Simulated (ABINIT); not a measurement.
**Run report: MoS₂, optical-spectrum calculation (part 2 of 2)**

The same run, continued: MoS₂ (P-3m1, 6 atoms in the cell); Kohn-Sham DFT of a periodic cell, LDA, PseudoDojo NC SR LDA v0.4.1 standard, no spin polarisation (ABINIT 10.8.3); cutoff 952.4 eV, 12×12×2 k-mesh, fixed occupations. The structure derives from a Materials Project entry.

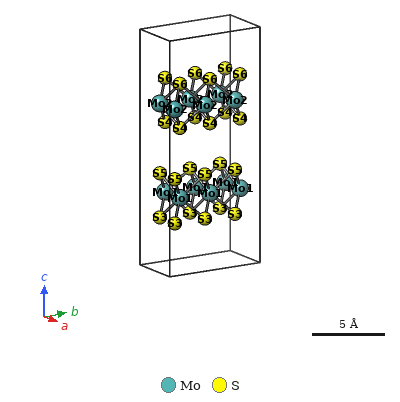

Fig. 1: The input geometry (ball-and-stick view of the 2 × 3 repeat of the cell, with the vacuum cut short, seen slightly off an axis; atoms are numbered from 1 in the order of the input). An atom can appear more than once, as a periodic image.

**Log, continued**
```
 cartesian coordinates (angstrom) at end:
    1      0.00000000000000     1.83859586566598    18.44509730398761
    2      1.59227072693117     0.91929793283299     3.22543740131413
    3      1.59227072693117     0.91929793283299    16.89489907112941
    4      0.00000000000000     1.83859586566598     1.67407047651926
    5      1.59227072693117     0.91929793283299    19.99646422878248
    6      0.00000000000000     1.83859586566598     4.77563563417234

 cartesian forces (hartree/bohr) at end:
    1      0.00000000000000     0.00000000000000     0.00016372846572
    2      0.00000000000000    -0.00000000000000    -0.00016372846572
    3     -0.00000000000000    -0.00000000000000     0.00719738837703
    4     -0.00000000000000     0.00000000000000     0.00562906699325
    5     -0.00000000000000    -0.00000000000000    -0.00562906699325
    6      0.00000000000000     0.00000000000000    -0.00719738837703
 frms,max,avg= 3.0462290E-03 7.1973884E-03   0.000E+00  0.000E+00  0.000E+00 h/b

 cartesian forces (eV/Angstrom) at end:
    1      0.00000000000000     0.00000000000000     0.00841925621787
    2      0.00000000000000    -0.00000000000000    -0.00841925621787
    3     -0.00000000000000    -0.00000000000000     0.37010459102796
    4     -0.00000000000000     0.00000000000000     0.28945826295185
    5     -0.00000000000000    -0.00000000000000    -0.28945826295185
    6      0.00000000000000     0.00000000000000    -0.37010459102796
 frms,max,avg= 1.5664339E-01 3.7010459E-01   0.000E+00  0.000E+00  0.000E+00 e/A
 length scales=  6.017911184400  6.017911184400 40.951375595000 bohr
              =  3.184541453862  3.184541453862 21.670534705302 angstroms
 Fermi (or HOMO) energy (hartree) =   0.07202   Average Vxc (hartree)=  -0.25265
 Eigenvalues (hartree) for nkpt=  31  k points:
 kpt#   1, nband= 26, wtk=  0.00694, kpt=  0.0000  0.0000  0.2500 (reduced coord)
  -2.17350   -2.17350   -1.22555   -1.22555   -1.21758   -1.21758   -1.21758   -1.21758
  -0.46025   -0.45758   -0.41119   -0.40663   -0.15638   -0.14341   -0.04045   -0.04045
  -0.04034   -0.04034   -0.02158    0.00083    0.00083    0.00123    0.00123    0.00918
   0.05310    0.07202
 prteigrs : prtvol=0 or 1, do not print more k-points.

--- !EnergyTerms
iteration_state     : {dtset: 1, }
comment             : Components of total free energy in Hartree
kinetic             :  5.99042301923775E+01
hartree             :  4.27992153787060E+02
xc                  : -3.32080831829331E+01
Ewald energy        :  2.67724934964566E+02
psp_core            :  2.68556118445495E+00
local_psp           : -9.33606694985579E+02
non_local_psp       :  2.33249700508833E+01
total_energy        : -1.85182927989170E+02
total_energy_eV     : -5.03908417967499E+03
band_energy         : -2.79217872036512E+01
...

 Cartesian components of stress tensor (hartree/bohr^3)
  sigma(1 1)=  1.33691740E-04  sigma(3 2)=  0.00000000E+00
  sigma(2 2)=  1.33691740E-04  sigma(3 1)=  0.00000000E+00
  sigma(3 3)=  8.03088112E-05  sigma(2 1)=  0.00000000E+00

-Cartesian components of stress tensor (GPa)         [Pressure= -3.4098E+00 GPa]
- sigma(1 1)=  3.93334678E+00  sigma(3 2)=  0.00000000E+00
- sigma(2 2)=  3.93334677E+00  sigma(3 1)=  0.00000000E+00
- sigma(3 3)=  2.36276680E+00  sigma(2 1)=  0.00000000E+00

================================================================================
== DATASET  2 ==================================================================

--- !DatasetInfo
iteration_state: {dtset: 2, }
dimensions: {natom: 6, nkpt: 31, mband: 38, nsppol: 1, nspinor: 1, nspden: 1, mpw: 12744, }
cutoff_energies: {ecut:  35.0, pawecutdg:  -1.0, }
electrons: {nelect:   5.20000000E+01, charge:   0.00000000E+00, occopt:   1.00000000E+00, tsmear:   1.00000000E-02, }
meta: {optdriver: 0, ionmov: 0, optcell: 0, iscf: -2, paral_kgb: 0, }
...

 mkfilename : getden/=0, take file _DEN from output of DATASET   1.

 Exchange-correlation functional for the present dataset will be:
  LDA: Perdew-Wang 92 LSD fit to Ceperley-Alder data - ixc=7
  J.P.Perdew and Y.Wang, PRB 45, 13244 (1992)

 Real(R)+Recip(G) space primitive vectors, cartesian coordinates (Bohr,Bohr^-1):
 R(1)=  6.0179112  0.0000000  0.0000000  G(1)=  0.1661706  0.0959386  0.0000000
 R(2)= -3.0089556  5.2116640  0.0000000  G(2)=  0.0000000  0.1918773  0.0000000
 R(3)=  0.0000000  0.0000000 40.9513756  G(3)=  0.0000000  0.0000000  0.0244192
 Unit cell volume ucvol=  1.2843715E+03 bohr^3
 Angles (23,13,12)=  9.00000000E+01  9.00000000E+01  1.20000000E+02 degrees

 getcut: wavevector=  0.0000  0.0000  0.0000  ngfft=  36  36 225
         ecut(hartree)=     35.000   => boxcut(ratio)=   2.05391
--------------------------------------------------------------------------------

================================================================================
 Non-SCF case, kpt    1 (  0.00000  0.00000  0.25000), residuals and eigenvalues=
  6.20E-13  7.37E-13  3.94E-13  5.28E-13  2.19E-13  2.56E-13  4.04E-13  2.34E-13
  5.15E-13  4.68E-13  6.54E-13  6.59E-13  2.83E-13  9.52E-13  3.43E-13  3.74E-13
  5.53E-13  7.71E-13  9.35E-13  4.92E-13  4.08E-13  5.14E-13  7.68E-13  4.21E-13
  7.43E-13  6.84E-13  6.13E-13  4.83E-13  6.89E-13  5.52E-13  4.15E-13  2.89E-13
  8.15E-13  9.87E-13  9.02E-13  9.41E-13  3.60E-11  5.81E-11
 -2.1735E+00 -2.1735E+00 -1.2256E+00 -1.2255E+00 -1.2176E+00 -1.2176E+00
 -1.2176E+00 -1.2176E+00 -4.6025E-01 -4.5758E-01 -4.1119E-01 -4.0663E-01
 -1.5638E-01 -1.4341E-01 -4.0447E-02 -4.0447E-02 -4.0337E-02 -4.0337E-02
 -2.1577E-02  8.3104E-04  8.3104E-04  1.2336E-03  1.2336E-03  9.1842E-03
  5.3103E-02  7.2015E-02  1.5917E-01  1.5917E-01  1.5944E-01  1.5944E-01
  1.6916E-01  1.6916E-01  1.7078E-01  1.7078E-01  2.6246E-01  2.6961E-01
  2.8333E-01  2.8850E-01
 prteigrs : prtvol=0 or 1, do not print more k-points.

--- !ResultsGS
iteration_state: {dtset: 2, }
comment   : Summary of ground state results
lattice_vectors:
- [  6.0179112,   0.0000000,   0.0000000, ]
- [ -3.0089556,   5.2116640,   0.0000000, ]
- [  0.0000000,   0.0000000,  40.9513756, ]
lattice_lengths: [   6.01791,    6.01791,   40.95138, ]
lattice_angles: [ 90.000,  90.000, 120.000, ] # degrees, (23, 13, 12)
lattice_volume:   1.2843715E+03
convergence: {deltae:  0.000E+00, res2:  0.000E+00, residm:  9.989E-13, diffor:  0.000E+00, }
etotal    :  -1.85182928E+02
entropy   :   0.00000000E+00
fermie    :   7.20154507E-02
cartesian_stress_tensor: null
pressure_GPa: null
xred      :
- [  3.3333E-01,   6.6667E-01,   8.5116E-01, Mo]
- [  6.6667E-01,   3.3333E-01,   1.4884E-01, Mo]
- [  6.6667E-01,   3.3333E-01,   7.7963E-01,  S]
- [  3.3333E-01,   6.6667E-01,   7.7251E-02,  S]
- [  6.6667E-01,   3.3333E-01,   9.2275E-01,  S]
- [  3.3333E-01,   6.6667E-01,   2.2037E-01,  S]
cartesian_forces: null
force_length_stats: {min: null, max: null, mean: null, }
...

 Integrated electronic density in atomic spheres:
 ------------------------------------------------
 Atom  Sphere_radius  Integrated_density
    1        2.00000         10.50495550
    2        2.00000         10.50495550
    3        2.00000          3.92021427
    4        2.00000          3.91927518
    5        2.00000          3.91927518
    6        2.00000          3.92021427
================================================================================

 ----iterations are completed or convergence reached----

 Mean square residual over all n,k,spin=   55.391E-14; max=  99.893E-14
 reduced coordinates (array xred) for    6 atoms
       0.333333333333      0.666666666667      0.851160230000
       0.666666666667      0.333333333333      0.148839770000
       0.666666666667      0.333333333333      0.779625390000
       0.333333333333      0.666666666667      0.077251000000
       0.666666666667      0.333333333333      0.922749000000
       0.333333333333      0.666666666667      0.220374610000

 cartesian coordinates (angstrom) at end:
    1      0.00000000000000     1.83859586566598    18.44509730398761
    2      1.59227072693117     0.91929793283299     3.22543740131413
    3      1.59227072693117     0.91929793283299    16.89489907112941
    4      0.00000000000000     1.83859586566598     1.67407047651926
    5      1.59227072693117     0.91929793283299    19.99646422878248
    6      0.00000000000000     1.83859586566598     4.77563563417234
 length scales=  6.017911184400  6.017911184400 40.951375595000 bohr
              =  3.184541453862  3.184541453862 21.670534705302 angstroms
 Eigenvalues (hartree) for nkpt=  31  k points:
 kpt#   1, nband= 38, wtk=  0.00694, kpt=  0.0000  0.0000  0.2500 (reduced coord)
  -2.17350   -2.17350   -1.22555   -1.22555   -1.21758   -1.21758   -1.21758   -1.21758
  -0.46025   -0.45758   -0.41119   -0.40663   -0.15638   -0.14341   -0.04045   -0.04045
  -0.04034   -0.04034   -0.02158    0.00083    0.00083    0.00123    0.00123    0.00918
   0.05310    0.07202    0.15917    0.15917    0.15944    0.15944    0.16916    0.16916
   0.17078    0.17078    0.26246    0.26961    0.28333    0.28850
 prteigrs : prtvol=0 or 1, do not print more k-points.

================================================================================
== DATASET  3 ==================================================================

--- !DatasetInfo
iteration_state: {dtset: 3, }
dimensions: {natom: 6, nkpt: 31, mband: 34, nsppol: 1, nspinor: 1, nspden: 1, mpw: 12744, }
cutoff_energies: {ecut:  35.0, pawecutdg:  -1.0, }
electrons: {nelect:   5.20000000E+01, charge:   0.00000000E+00, occopt:   1.00000000E+00, tsmear:   1.00000000E-02, }
meta: {optdriver: 8, wfk_task: 7, }
...

 mkfilename : getwfk/=0, take file _WFK from output of DATASET   2.

 Exchange-correlation functional for the present dataset will be:
  LDA: Perdew-Wang 92 LSD fit to Ceperley-Alder data - ixc=7
  J.P.Perdew and Y.Wang, PRB 45, 13244 (1992)

--------------------------------------------------------------------------------

 Computation of velocity matrix elements (DDK)

 Parameters extracted from the Abinit header:
    ecut:     35.0
    nkpt:    288
    mband:   38
    nsppol:  1
    nspinor: 1
    useylm:  0
    inclvkb: 2
    bmin: 1, bmax: 38
    Computing diagonal and off-diagonal matrix elements
    Between band index bmin: 1, bmax: 38

== END DATASET(S) ==============================================================
================================================================================

 -outvars: echo values of variables after computation  --------
            acell      6.0179111844E+00  6.0179111844E+00  4.0951375595E+01 Bohr
           etotal1    -1.8518292799E+02
           etotal3     0.0000000000E+00
            fcart1     2.6846310695E-28  1.1883122275E-27  1.6372846572E-04
                       6.2641391621E-28 -1.0849807294E-27 -1.6372846572E-04
                      -8.9487702316E-29 -5.1665749020E-29  7.1973883770E-03
                      -4.4743851158E-28  1.5499724706E-28  5.6290669932E-03
                      -4.4743851158E-28 -2.5832874510E-28 -5.6290669932E-03
                       8.9487702316E-29  5.1665749020E-29 -7.1973883770E-03
            fcart3     0.0000000000E+00  0.0000000000E+00  0.0000000000E+00
                       0.0000000000E+00  0.0000000000E+00  0.0000000000E+00
                       0.0000000000E+00  0.0000000000E+00  0.0000000000E+00
                       0.0000000000E+00  0.0000000000E+00  0.0000000000E+00
                       0.0000000000E+00  0.0000000000E+00  0.0000000000E+00
                       0.0000000000E+00  0.0000000000E+00  0.0000000000E+00
            rprim      1.0000000000E+00  0.0000000000E+00  0.0000000000E+00
                      -5.0000000000E-01  8.6602540380E-01  0.0000000000E+00
                       0.0000000000E+00  0.0000000000E+00  1.0000000000E+00
           strten1     1.3369173959E-04  1.3369173951E-04  8.0308811171E-05
                       0.0000000000E+00  0.0000000000E+00  0.0000000000E+00
           strten3     0.0000000000E+00  0.0000000000E+00  0.0000000000E+00
                       0.0000000000E+00  0.0000000000E+00  0.0000000000E+00
           xangst      1.9408109018E-17  1.8385958657E+00  1.8445097304E+01
                       1.5922707269E+00  9.1929793283E-01  3.2254374013E+00
                       1.5922707269E+00  9.1929793283E-01  1.6894899071E+01
                       1.9408109018E-17  1.8385958657E+00  1.6740704765E+00
                       1.5922707269E+00  9.1929793283E-01  1.9996464229E+01
                       1.9408109018E-17  1.8385958657E+00  4.7756356342E+00
             xred      3.3333333333E-01  6.6666666667E-01  8.5116023000E-01
                       6.6666666667E-01  3.3333333333E-01  1.4883977000E-01
                       6.6666666667E-01  3.3333333333E-01  7.7962539000E-01
                       3.3333333333E-01  6.6666666667E-01  7.7251000000E-02
                       6.6666666667E-01  3.3333333333E-01  9.2274900000E-01
                       3.3333333333E-01  6.6666666667E-01  2.2037461000E-01
 Calculation completed.
```

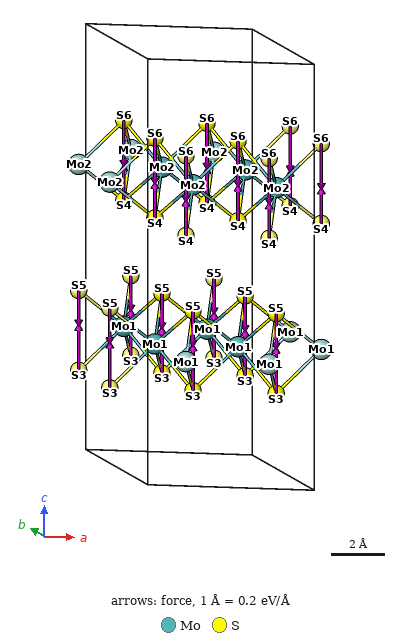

Fig. 2: Forces on the atoms as pink arrows (ball-and-stick view of the 2 × 2 repeat of the cell, with the vacuum cut short, seen slightly off an axis; neighbours outside the cell are drawn fainter; atoms are numbered from 1 in the order of the input); the smallest are left out. The largest act on S3, S6 (0.37 eV/Å); S4, S5 (0.29 eV/Å). The geometry is not a stationary point of this energy.

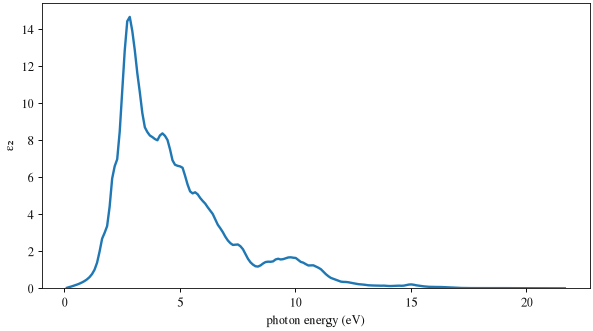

Fig. 3: Imaginary part of the dielectric function (first component that the program prints). The highest peak, 14.7, lies at 2.83 eV.

This output came from the following input.

**Input file**
```
# Datasets
ndtset 3

# Pseudopotentials
pp_dirpath "./"
pseudos "Mo.upf, S.upf"

# Structure
acell 6.0179111844 6.0179111844 40.951375595
rprim
     1.0000000000     0.0000000000     0.0000000000
    -0.5000000000     0.8660254038     0.0000000000
     0.0000000000     0.0000000000     1.0000000000
ntypat 2
znucl 42 16
natom 6
typat 1 1 2 2 2 2
xred
            1/3            2/3   0.8511602300
            2/3            1/3   0.1488397700
            2/3            1/3   0.7796253900
            1/3            2/3   0.0772510000
            2/3            1/3   0.9227490000
            1/3            2/3   0.2203746100

# Plane-wave basis
ecut 35.0

# k points
ngkpt 12 12 2
nshiftk 1
shiftk 0.0 0.0 0.5
istwfk *1

# Exchange and correlation
ixc 7

# Bands and occupations
occopt 1

# SCF cycle
nstep 80
diemac 6.0

# Output
iomode 3
prteig 0
prtebands 0

# Dataset 1: ground state
nband1 26
tolvrs1 1.0e-12
prtden1 1
prtwf1 0
kptopt1 1

# Dataset 2: empty bands at fixed density
iscf2 -2
getden2 1
nband2 38
nbdbuf2 4
tolwfr2 1.0e-12
nstep2 120
prtden2 0
kptopt2 1

# Dataset 3: wave functions and velocity matrix elements in the full zone
optdriver3 8
wfk_task3 "wfk_optics_fullbz"
getwfk3 2
nband3 34
kptopt3 1
prtevk3 1
inclvkb3 2
```

**File optic.abi**
```
&FILES
 ddkfile_1 = 'runo_DS3_1_EVK.nc',
 ddkfile_2 = 'runo_DS3_2_EVK.nc',
 ddkfile_3 = 'runo_DS3_3_EVK.nc',
 wfkfile = 'runo_DS3_WFK.nc'
/
&PARAMETERS
 broadening = 0.007350,
 domega = 0.002,
 maxomega = 0.8,
 scissor = 0.000000,
 tolerance = 0.002
/
&COMPUTATIONS
 num_lin_comp = 2,
 lin_comp = 11,33,
 num_nonlin_comp = 0
/
```

Launched with:
```bash
mpirun --bind-to none -np 4 abinit run.abi > log 2>&1
optic optic.abi > optic.log 2>&1
```

**Key numbers**

```json
{"quantity": "outcome", "value": "converged"}
{"quantity": "space group (tolerance 0.01 Å)", "value": "P-3m1 (164)"}
{"quantity": "electrons treated", "value": "52"}
{"quantity": "free energy", "value": "−5039.0842 eV"}
{"quantity": "Fermi energy", "value": "1.960 eV"}
{"quantity": "pressure", "value": "−3.41 GPa"}
{"quantity": "largest force (length of the vector)", "value": "0.370 eV/Å"}
{"quantity": "hardware", "value": "4 threads of Arm Neoverse V2, 24 GiB of memory available, shared host"}
```

**Remarks**

Further notes kept with the run: Slow version without MPI-IO support. Processors send data to master.
